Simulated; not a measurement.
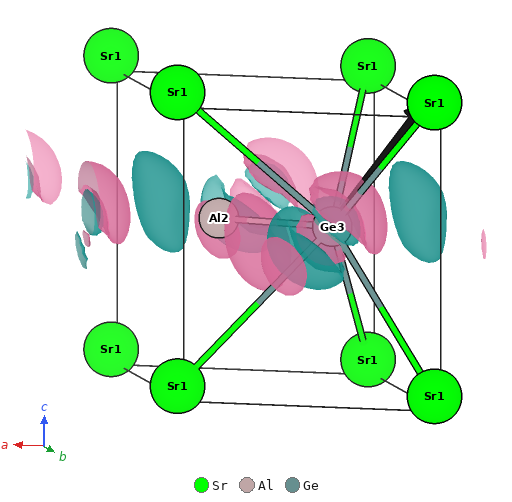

Figure 1: SrAlGe. Ge3 was moved by 0.15 Å roughly along [−1 0 1] in the axes of the cell drawn (arrow, not to scale). Change of the density less the rigid motion of the neutral atom's own density: teal surfaces at +0.008 and pink ones at −0.008 e/Å³, in the cell of the calculation (origin moved) seen at an oblique angle.

Space group P-6m2. The cell comes from a database of computed structures, not from a measurement.

Method: DFT PBE, scalar-relativistic, plane waves, PAW.

In a PAW calculation such maps are meaningful between the atoms, not at the nuclei.

```
Sr Al Ge
1.0
     4.29652    0.00000    0.00000
    -2.14826    3.72090    0.00000
     0.00000    0.00000    4.77902
Sr Al Ge
1 1 1
Direct
  0.00000 0.00000 0.00000
  0.66667 0.33333 0.50000
  0.31114 0.66381 0.52513
```

How do the electrons respond beyond following the atom?

Answer. About 0.10 e is rearranged in the cell. Outside the cores the largest gain lies at the edge of the masked core of Ge, and the largest loss lies there too, on other sides.

What restoring force does the calculation give for this move?

Answer. The force on it changes by 0.61 eV/Å along the move, against it: a stiffness of about 4.1 eV/Å² for this sublattice shift.

Run times: 2.7 min (moved atom) and 79 s (base cell), on 1 thread of Arm Neoverse N1 (shared host).
